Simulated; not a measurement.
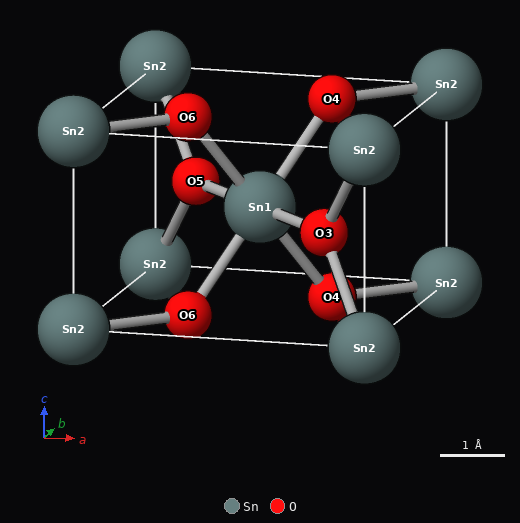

Figure 1. The input geometry of run A (ball-and-stick view of the cell of the calculation, seen slightly off an axis; atoms are numbered from 1 in the order of the input). Near neighbours in the crystal (not all of them lie inside the picture): Sn has 6 O at 2.05 to 2.06 Å; O has 3 Sn at 2.05 to 2.06 Å.

# Two runs on SnO$_{2}$

System: SnO$_{2}$ (P4₂/mnm, 6 atoms in the cell).
Method of run A: Kohn-Sham DFT of a periodic cell, r2SCAN50, built-in PAW, no spin polarisation.

The structure derives from an entry of the Crystallography Open Database. Text and figures count atoms from 1; the logs count them from 0 in places.

### Input file, run A
```yaml
crystal:
  lattice:
    - [4.738, 0.0, 0.0]
    - [0.0, 4.738, 0.0]
    - [0.0, 0.0, 3.1865]
  atoms:
    - { symbol: Sn, position: [0.5, 0.5, 0.5] }
    - { symbol: Sn, position: [0.0, 0.0, 0.0] }
    - { symbol: O, position: [0.8071, 0.1929, 0.5] }
    - { symbol: O, position: [0.6929, 0.6929, 0.0] }
    - { symbol: O, position: [0.1929, 0.8071, 0.5] }
    - { symbol: O, position: [0.3071, 0.3071, 0.0] }
hamiltonian:
  xc: r2scan50
  pseudopotentials: { kind: paw }
kpoints:
  mp_grid: { grid: [3, 3, 5] }
scf:
  occupations: { method: fermi_dirac, width: 0.05 }
output:
  forces: true
  stress: true
  eigenvalues: true
```

Launched with:
```bash
dft run input.yaml --threads 2 --pin off --max-ram 5632MiB --backend cpu --events-out ev --progress --plain --runs-dir out
```

Hardware: 2 threads of Arm Neoverse V1, 24 GiB of memory available, shared host.

### Output, shortened to warnings, some set-up lines, iterations and results (run A)
```
Warning: output.stress: scf.convergence.dr2_threshold = 1e-7 eV (the SCF's general default) is looser than the 6e-10 eV advised for a printed stress (1e-10 eV for each atom of the cell: 6). What an SCF threshold leaves in a stress goes as its square root, and in the free energy as the threshold itself, and one threshold admits the most on a small cell: of the crystals measured, under no hybrid …
Warning: output.stress: scf.exx.energy_threshold = 1e-6 eV is looser than the 6e-8 eV advised for a stress under a hybrid functional (1e-8 eV for each atom of the cell: 6). Every SCF of the exchange loop can meet its threshold on dr2 while the loop round them stops early: no threshold on dr2 bounds what that leaves in the stress. Set scf.exx.energy_threshold to 6e-8 eV or tighter. The threshold …
Basis set: ecut = 500 eV, 1835 PW (Γ), exchange–correlation on 144×144×96 points (64 copies of the dense FFT grid, shifted against one another)
Symmetry: 16 space group operations
k-points: 9 of 45
Initial density: superposition of atomic densities (neutral atoms: chi_scale 0, normalization atom), corrected by the library's trained network
[...]
SCF iter   1: F=—  HF=-14352.310012 eV  |F-HF|=—  |Δ(HF+E_count)|=         —  Δρ=1.03e-2  dr2=5.47e-2  dr2_τ=2.81e-1  ethr=1.77e-3  ⟨swp⟩=7.0  Hψ=1341  notcnv=0
SCF iter   2: F=—  HF=-14352.419408 eV  |F-HF|=—  |Δ(HF+E_count)|=   1.09e-1  Δρ=5.60e-3  dr2=7.92e-3  dr2_τ=1.58e-3  ethr=1.05e-4  ⟨swp⟩=5.9  Hψ=847  notcnv=0  defer=11
SCF iter   3: F=—  HF=-14352.419826 eV  |F-HF|=—  |Δ(HF+E_count)|=   4.18e-4  Δρ=1.73e-3  dr2=1.46e-3  dr2_τ=1.54e-4  ethr=1.52e-5  ⟨swp⟩=3.8  Hψ=631  notcnv=0
SCF iter   4: F=-14352.419721 eV  HF=-14352.419759 eV  |F-HF|=3.79e-5  |Δ(HF+E_count)|=   6.69e-5  Δρ=2.62e-4  dr2=4.76e-5  dr2_τ=2.06e-6  ethr=8.36e-8  ⟨swp⟩=4.2  Hψ=1414  …
SCF 1 stopped early in 4 iterations: F = -14352.419721 eV  dr2 = 4.76e-5
[... 14 lines ...]
SCF 3 converged in 7 iterations: F = -14348.792770 eV  dr2 = 5.88e-11
SCF iter   1: F=—  HF=-14348.792764 eV  |F-HF|=—  |Δ(HF+E_count)|=         —  Δρ=8.83e-6  dr2=3.66e-8  dr2_τ=2.44e-9  ethr=8.19e-9  ⟨swp⟩=7.0  Hψ=791  notcnv=0
SCF iter   2: F=—  HF=-14348.792764 eV  |F-HF|=—  |Δ(HF+E_count)|=   9.55e-8  Δρ=5.86e-6  dr2=1.26e-8  dr2_τ=5.53e-10  ethr=4.22e-11  ⟨swp⟩=5.0  Hψ=955  notcnv=0  defer=3
SCF iter   3: F=-14348.792764 eV  HF=-14348.792764 eV  |F-HF|=1.01e-9  |Δ(HF+E_count)|=   1.13e-9  Δρ=1.61e-6  dr2=1.63e-9  dr2_τ=1.59e-10  ethr=2.18e-11  ⟨swp⟩=4.9  Hψ=775  …
SCF 4 converged in 3 iterations: F = -14348.792764 eV  dr2 = 1.63e-9
  Residual-converged pass: ⟨swp⟩=3.0  Hψ=694  notcnv=0  max |occ|·‖R‖ = 7.1e-7 eV (tolerance 7.5e-7 eV)  dr2=1.64e-9  dr2_τ=1.62e-10  dr2_onsite=7.45e-11  max |Δocc| = 0.0e0
hybrid outer 3: dexx = +1.075e-7 eV, tail = 8.43e-9 eV, Δε = 3.58e-4 eV (about 3.47e-5 eV left of the loop's levels), ΔF = 3.33e-4 eV/Å (tail 2.30e-4)
hybrid SCF converged: 3 outer / 16 inner (+4 warm-up), last move |dexx| = 1.07e-7 eV, tail = 8.43e-9 eV
Stability not checked: this state was not tested for a lower state beside it, because the functional holds exact exchange (a hybrid, or Hartree-Fock), whose exchange loop this test does not read (fock_operator; see scf.lower_state_search)
Free energy (F): -14348.792764 eV
Frozen-core exchange: fock
Harris-Foulkes:  -14348.792764 eV  (|F-HF|=1.01e-9)
Internal energy: -14348.792764 eV  (E = F + TS)
E sigma→0 (E₀):  -14348.792764 eV
Fermi energy:    9.183036 eV
--- Per-component energies (eV) ---
  E_band       = -382.383648
  E_kinetic    = 1090.675179
  E_local      = -2856.345110  (includes V_loc(G=0)·N_el)
  E_nonlocal   = 123.127040
  E_hartree    = 1498.703655
  E_xc         = -554.258867
  E_vxc        = -322.354505  (∫ρ·V_xc dr)
  E_exx        = -349.600484  (= α·E_x^exact, valence–valence)
  E_paw        = -9119.583070  (= ΣΔE_a)
  E_vpaw       = -727.623883  (= ΣTr[D̂ρ^β])
  E_aug_tail   = 0.003980  (compensation charges beyond the density's cutoff)
  E_vtau       = 11.925933  (kinetic-family band-sum trace: ∫τ·v_τ [+ j·A + Jᵃ·Aᵃ] dr)
  E_ewald      = -4182.851779
  E_core_change = 1.336683  (= ΣΔE_core)
  E_smearing   = -0.000000  (= −TS)
  E_closure    = 0.000009  (closes the sum)
  Σ components = -14348.792764   (vs F -14348.792764, Δ=1.82e-12)
--- Forces (eV/Å), atoms counted from 1 ---
  atom   1  Sn    -0.00000000     0.00000000    -0.00000000
  atom   2  Sn     0.00000000     0.00000000     0.00000000
  atom   3  O     -0.07363663     0.07363663    -0.00000000
  atom   4  O      0.07363663     0.07363663    -0.00000000
  atom   5  O      0.07363663    -0.07363663     0.00000000
  atom   6  O     -0.07363663    -0.07363663     0.00000000
  max |Σ_I F_I| component: 1.39e-17 eV/Å
--- Stress (GPa, compression-positive) ---
       -7.156906       0.000000       0.000000
        0.000000      -7.156906       0.000000
        0.000000       0.000000      -9.656522
  P = ⅓ Tr σ = -7.9901 GPa (-79.901 kbar)
```

Run B used a changed input.

### The two runs side by side

```csv
quantity,run A,run B
outcome,converged,converged
free energy per atom (eV),−2391.4655,−2366.5490
gap on the mesh (eV),6.65,3.67
pressure (GPa),−7.99,−2.84
largest force (eV/Å),0.104,0.133
SCF iterations,20,14
irreducible k-points,9,9
plane waves at Γ,1835,1411
wall time (shared host),31 s,19 s
```

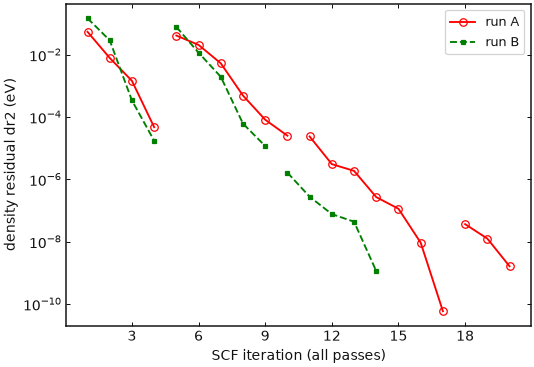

Figure 2. Convergence of the two runs: density residual dr2 against the SCF iteration. A break in a curve parts two SCF passes. Run A takes 20 iterations in all, and run B takes 14.

Which change of the input explains these differences?

The change (lines with − go, lines with + come):
```diff
-  xc: r2scan50
+  xc: { exchange: pbesol, correlation: pbesol, exx: { coeff: 0.25 } }
```

The total energies belong to different methods, so their difference says nothing on which is more stable or more accurate. The gap on the mesh goes from 6.65 to 3.67 eV. The pressure goes from −7.99 to −2.84 GPa. The largest force goes from 0.104 to 0.133 eV/Å. The functional changes from r2scan50 to one typed by its parts (see the changed lines). The SCF takes 14 iterations against 20. The default cutoff goes from 500 to 420 eV with the change. The plane waves at Γ go from 1835 to 1411. On the same kind of shared host run B took about 0.6 times as long.

### Output, shortened to warnings, some set-up lines, iterations and results (run B)
```
Warning: output.stress: scf.convergence.dr2_threshold = 1e-7 eV (the SCF's general default) is looser than the 6e-10 eV advised for a printed stress (1e-10 eV for each atom of the cell: 6). What an SCF threshold leaves in a stress goes as its square root, and in the free energy as the threshold itself, and one threshold admits the most on a small cell: of the crystals measured, under no hybrid …
Warning: output.stress: scf.exx.energy_threshold = 1e-6 eV is looser than the 6e-8 eV advised for a stress under a hybrid functional (1e-8 eV for each atom of the cell: 6). Every SCF of the exchange loop can meet its threshold on dr2 while the loop round them stops early: no threshold on dr2 bounds what that leaves in the stress. Set scf.exx.energy_threshold to 6e-8 eV or tighter. The threshold …
Basis set: ecut = 420 eV, 1411 PW (Γ), exchange–correlation on 64×64×48 points (8 copies of the dense FFT grid, shifted against one another)
Symmetry: 16 space group operations
k-points: 9 of 45
Initial density: superposition of atomic densities (neutral atoms: chi_scale 0, normalization atom), corrected by the library's trained network
[...]
SCF iter   1: F=—  HF=-14143.086610 eV  |F-HF|=—  |Δ(HF+E_count)|=         —  Δρ=1.63e-2  dr2=1.49e-1  ethr=1.77e-3  ⟨swp⟩=6.7  Hψ=1320  notcnv=0
SCF iter   2: F=—  HF=-14143.054634 eV  |F-HF|=—  |Δ(HF+E_count)|=   3.20e-2  Δρ=7.65e-3  dr2=2.91e-2  ethr=2.86e-4  ⟨swp⟩=4.8  Hψ=825  notcnv=0
SCF iter   3: F=—  HF=-14143.045580 eV  |F-HF|=—  |Δ(HF+E_count)|=   9.05e-3  Δρ=9.22e-4  dr2=3.42e-4  ethr=6.63e-7  ⟨swp⟩=3.9  Hψ=1408  notcnv=0
SCF iter   4: F=-14143.045590 eV  HF=-14143.045585 eV  |F-HF|=5.26e-6  |Δ(HF+E_count)|=   4.90e-6  Δρ=2.11e-4  dr2=1.75e-5  ethr=6.58e-7  ⟨swp⟩=3.0  Hψ=612  notcnv=0
SCF 1 stopped early in 4 iterations: F = -14143.045590 eV  dr2 = 1.75e-5
[... 7 lines ...]
SCF iter   2: F=—  HF=-14199.293940 eV  |F-HF|=—  |Δ(HF+E_count)|=   5.26e-6  Δρ=2.37e-5  dr2=2.78e-7  ethr=2.63e-9  ⟨swp⟩=5.0  Hψ=1028  notcnv=0
SCF iter   3: F=—  HF=-14199.293940 eV  |F-HF|=—  |Δ(HF+E_count)|=   4.58e-8  Δρ=9.52e-6  dr2=7.69e-8  ethr=4.01e-10  ⟨swp⟩=3.4  Hψ=626  notcnv=0
SCF iter   4: F=—  HF=-14199.293941 eV  |F-HF|=—  |Δ(HF+E_count)|=   3.88e-7  Δρ=8.14e-6  dr2=4.38e-8  ethr=3.00e-11  ⟨swp⟩=5.2  Hψ=1015  notcnv=0
SCF iter   5: F=-14199.293941 eV  HF=-14199.293941 eV  |F-HF|=6.55e-11  |Δ(HF+E_count)|=   1.52e-8  Δρ=7.72e-7  dr2=1.14e-9  ethr=3.00e-11  ⟨swp⟩=4.0  Hψ=772  notcnv=0
SCF 3 converged in 5 iterations: F = -14199.293941 eV  dr2 = 1.14e-9
  Residual-converged pass: ⟨swp⟩=3.1  Hψ=671  notcnv=0  max |occ|·‖R‖ = 7.2e-7 eV (tolerance 7.7e-7 eV)  dr2=1.15e-9  dr2_onsite=6.77e-11  max |Δocc| = 8.6e-25
hybrid outer 2: dexx = +2.105e-6 eV, tail = 4.36e-8 eV, Δε = 4.51e-3 eV (about 1.26e-4 eV left of the loop's levels), ΔF = 2.08e-3 eV/Å (tail 6.81e-4)
hybrid SCF converged: 2 outer / 10 inner (+4 warm-up), last move |dexx| = 2.10e-6 eV, tail = 4.36e-8 eV
Stability not checked: this state was not tested for a lower state beside it, because the functional holds exact exchange (a hybrid, or Hartree-Fock), whose exchange loop this test does not read (fock_operator; see scf.lower_state_search)
Free energy (F): -14199.293940 eV
Frozen-core exchange: fock
Harris-Foulkes:  -14199.293940 eV  (|F-HF|=6.55e-11)
Internal energy: -14199.293940 eV  (E = F + TS)
E sigma→0 (E₀):  -14199.293940 eV
Fermi energy:    9.508757 eV
--- Per-component energies (eV) ---
  E_band       = -246.542922
  E_kinetic    = 1085.364654
  E_local      = -2858.669776  (includes V_loc(G=0)·N_el)
  E_nonlocal   = 134.653721
  E_hartree    = 1489.412367
  E_xc         = -802.107419
  E_vxc        = -434.206779  (∫ρ·V_xc dr)
  E_exx        = -173.674361  (= α·E_x^exact, valence–valence)
  E_paw        = -8892.365359  (= ΣΔE_a)
  E_vpaw       = -805.170009  (= ΣTr[D̂ρ^β])
  E_aug_tail   = 0.009933  (compensation charges beyond the density's cutoff)
  E_ewald      = -4182.851779
  E_core_change = 0.934080  (= ΣΔE_core)
  E_smearing   = -0.000000  (= −TS)
  E_closure    = -0.000001  (closes the sum)
  Σ components = -14199.293940   (vs F -14199.293940, Δ=0.00e0)
--- Forces (eV/Å), atoms counted from 1 ---
  atom   1  Sn    -0.00000000     0.00000000    -0.00000000
  atom   2  Sn     0.00000000     0.00000000     0.00000000
  atom   3  O     -0.09399676     0.09399676     0.00000000
  atom   4  O      0.09399676     0.09399676    -0.00000000
  atom   5  O      0.09399676    -0.09399676    -0.00000000
  atom   6  O     -0.09399676    -0.09399676     0.00000000
  max |Σ_I F_I| component: 1.39e-17 eV/Å
--- Stress (GPa, compression-positive) ---
       -2.633298       0.000000       0.000000
        0.000000      -2.633298       0.000000
        0.000000       0.000000      -3.248894
  P = ⅓ Tr σ = -2.8385 GPa (-28.385 kbar)
```

For both runs: Warnings: the exchange loop's threshold is looser than advised for the stress; the SCF threshold is looser than advised for the printed stress. For run A: The cell is under a tension of 8.0 GPa at this level, so it is not at its volume of zero pressure.
